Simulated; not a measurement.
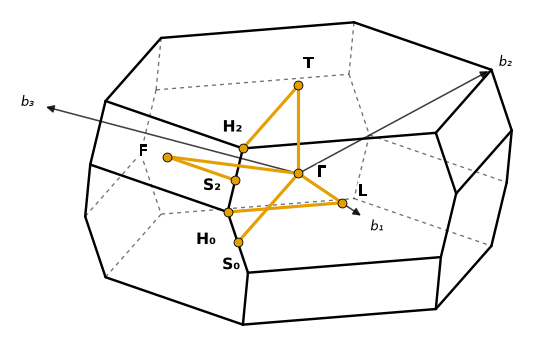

Crystal: TePt, the geometry relaxed with DFT, r2SCAN+rVV10, plane waves, PAW. The first Brillouin zone and its special points. Symmetry computed with spglib at a tolerance of 0.002 Å; standard conventional cell.

Space group No. 166, R-3m, hexagonal axes; a = 3.966 Å, b = 3.966 Å, c = 20.156 Å, α = 90.00°, β = 90.00°, γ = 120.00°.

Labels and path follow the convention of Hinuma et al. (2017), as computed by seekpath; the arrows show the directions of the reciprocal primitive vectors b₁, b₂, b₃, in which coordinates are given; lengths include the factor 2π.

**List the special points with their coordinates and distances from Γ.**

```json
{"point": "Γ", "k₁": "0", "k₂": "0", "k₃": "0", "length of k (1/Å)": "0.000"}
{"point": "T", "k₁": "1/2", "k₂": "1/2", "k₃": "1/2", "length of k (1/Å)": "0.468"}
{"point": "L", "k₁": "1/2", "k₂": "0", "k₃": "0", "length of k (1/Å)": "0.928"}
{"point": "F", "k₁": "1/2", "k₂": "0", "k₃": "1/2", "length of k (1/Å)": "0.966"}
{"point": "S₀", "k₁": "0.343", "k₂": "−0.343", "k₃": "0", "length of k (1/Å)": "1.087"}
{"point": "S₂", "k₁": "0.657", "k₂": "0", "k₃": "0.343", "length of k (1/Å)": "1.087"}
{"point": "H₀", "k₁": "1/2", "k₂": "−0.186", "k₃": "0.186", "length of k (1/Å)": "1.099"}
{"point": "H₂", "k₁": "0.814", "k₂": "0.186", "k₃": "1/2", "length of k (1/Å)": "1.099"}
```

**What is the zone's volume?**

(2π)³ over the primitive cell's volume of 91.53 Å³: 2.71 Å⁻³.

The r2SCAN+rVV10 relaxation behind this (4 atoms in its input) needed 1.9 min on 2 threads of Arm Neoverse V2. The command was `dft run input.yaml --threads 2 --pin off --max-ram 2211MiB --backend cpu --events-out ev --progress --plain --runs-dir out`. The host was shared, and the program was a development build.
